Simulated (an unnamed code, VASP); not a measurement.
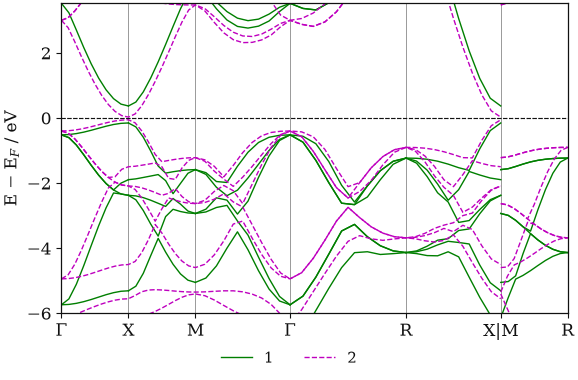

Band structures of SrB₆, space group Pm-3m (No. 221), 7 atoms in the cell (cubic a = 4.190 Å), by two methods on the same cell. Each is counted from its own Fermi level.

Which curve is which? The methods: HSE03 (VASP), PBEsol (unnamed code).

Answer. 1 is HSE03 (VASP); 2 is PBEsol (unnamed code). HSE03 (VASP) gives a gap of 0.52 eV along the path and PBEsol (unnamed code) gives a gap of 0.08 eV along the path.

Settings. HSE03 (VASP): VASP PAW PBE potentials, release 64 (Sr_sv, B), no spin polarisation, no spin-orbit coupling, 4×4×4 k mesh, 520 eV cutoff, Gaussian smearing of 0.02 eV (VASP). PBEsol (unnamed code): unnamed-code PAW, no spin polarisation, no spin-orbit coupling, 6×6×6 k mesh, 420 eV cutoff, Fermi-Dirac smearing of 0.05 eV (unnamed code).

Bands are joined in order of energy. The two runs differ in program as well. The PAW data sets were made with another functional. LDA, GGA and most meta-GGA functionals understate gaps. HSE03 (VASP): the k mesh is thin for exact exchange.

Time and hardware:

- unnamed code: 2.1 s of wall time on 4 threads of an Arm Neoverse V2, started by `dft run input.yaml --threads 4 --pin off --max-ram 11264MiB --backend cpu --events-out ev --progress --plain --runs-dir out`.

Each time is that of a single run on a host shared with other jobs, which can slow it. A time includes anything else that the run computed. The unnamed code was a development build. These times show the scale of the cost.
